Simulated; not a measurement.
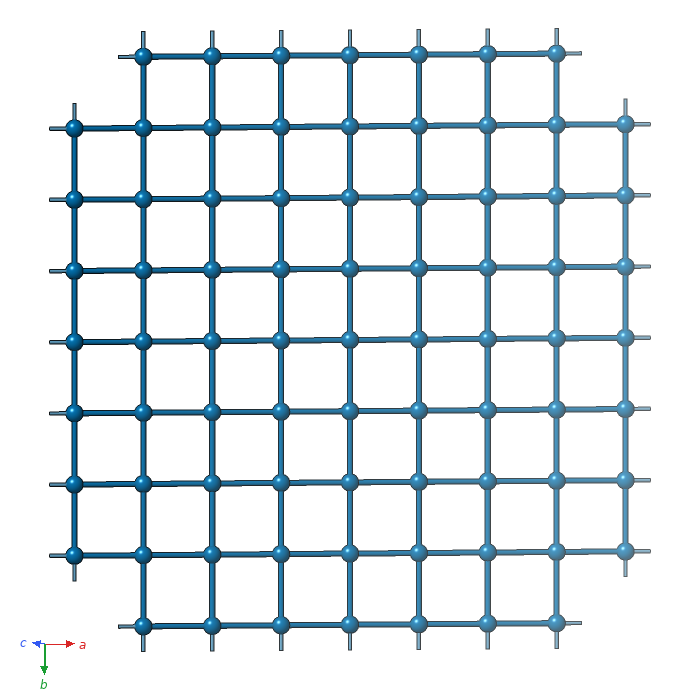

The picture shows a finite piece of the underlying net of a crystal structure, nodes on the atoms' positions. Nodes are coloured by topological kind. One layer is drawn. Edges to nodes outside the piece are drawn as stubs.

Q: Classify the net: periodicity, connectivity, name.

A: A uninodal 4-connected, two-periodic (layers) net. It is the sql net, known from the square lattice.

Q: Give point symbol and coordination sequence.

A: 4⁴·6², sequence 4, 8, 12, 16, 20.

The net was derived as follows. The compound is CaCuO2 (space group P4/mmm, No. 123), taken as coordinates from a relaxation with the program, DFT PBE+U, scalar-relativistic, plane waves, PAW. Bonds are taken as Cu–O below 2.2 Å; Ca is left out of the net, as the electropositive filling of the structure; no other contact counts. Atoms with one bond or none are removed and atoms with two bonds are replaced by edges, until no such atom is left. Cu is a 4-connected node. O becomes part of the edges.

Time and hardware: the PBE+U cell relaxation behind this (4 atoms in its input) took 3.1 min (wall time) on one thread of Arm Neoverse V2. The host was shared with other jobs. The program was a development build.
